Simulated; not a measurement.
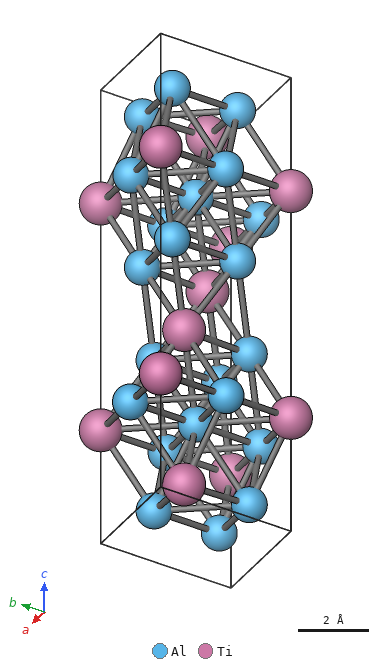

Ball-and-stick model, viewed from a general direction. The lines enclose the conventional unit cell; boundary atoms appear with their images.

What is this?

- The formula is TiAl3.
- The lattice is primitive hexagonal and the space group P6_3/mmc (No. 194).
- Atoms per cell: 24 (6 Ti, 18 Al).
- Around each Al lie eight Al and four Ti (about 2.8 Å to Al, 2.8 to 2.9 Å to Ti). Each Ti has twelve Al at about 2.8 to 2.9 Å.
- The bonds build a three-dimensional framework.

The structure was taken from a structure based on an entry of the Materials Project. Earlier steps of the study may have refined or changed the cell and positions. It was the input of a calculation with the program.

Run time: a run of the PBE single point behind this (24 atoms in its input) needed 62 s (wall time) on 4 threads of AMD EPYC (Zen 3), with a peak memory of 1.9 GiB. The host was shared, so the time is rough. The program was a development build.
